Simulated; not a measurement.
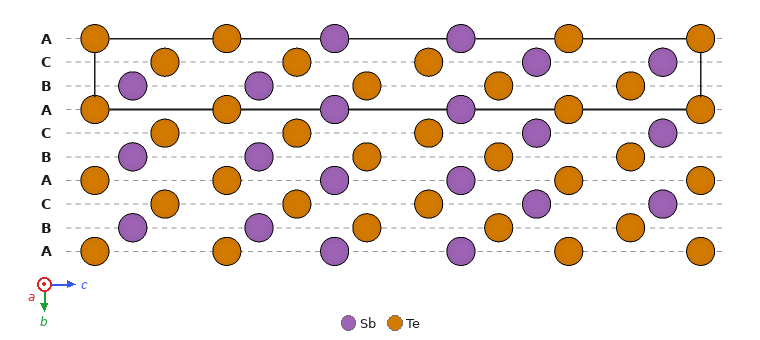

The picture looks along a close-packed row of the hexagonal mesh; c points to the right. The dashed lines mark the three columns A (0, 0), B (1/3, 2/3) and C (2/3, 1/3). The sequence starts with the first layer at or above the cell's origin.

Sb₂Te₃. Coordinates: the geometry relaxed with DFT, r2SCAN, all-electron LAPW, scalar-relativistic.

### Read off the stacking sequence over one period.

Te(A) – Sb(B) – Te(C) – Te(A) – Sb(B) – Te(C) – Sb(A) – Te(B) – Te(C) – Sb(A) – Te(B) – Sb(C) – Te(A) – Te(B) – Sb(C) (15 layers in 31.85 Å).

### How are the Te layers alone stacked?

Te layers alone: ACACBCBAB, a mixed type, (chh) in Jagodzinski's notation.

### Which positions between or in the Te layers do the other atoms fill?

Sb: six octahedral sites (per hexagonal cell). Three of the nine gaps between Te layers are empty, 3.25 Å wide.

Heights of the layers:

```
layer  atoms (column)  height (Å)  to next (Å)
    1           Te(A)        0.00         1.99
    2           Sb(B)        1.99         1.69
    3           Te(C)        3.68         3.25
    4           Te(A)        6.93         1.69
    5           Sb(B)        8.63         1.99
    6           Te(C)       10.62         1.99
    7           Sb(A)       12.60         1.69
    8           Te(B)       14.30         3.25
    9           Te(C)       17.55         1.69
   10           Sb(A)       19.24         1.99
   11           Te(B)       21.23         1.99
   12           Sb(C)       23.22         1.69
   13           Te(A)       24.91         3.25
   14           Te(B)       28.16         1.69
   15           Sb(C)       29.86         1.99
```

Timing: the run behind this (5 atoms in its input) took 6.9 min on 2 threads of Arm Neoverse V2, with a peak memory of 1.3 GiB. Command: `dft run input.yaml --threads 2 --pin off --max-ram 8192MiB --backend cpu --events-out ev --progress --plain --runs-dir out`. The host was shared, so the time is rough. The program was a development build.
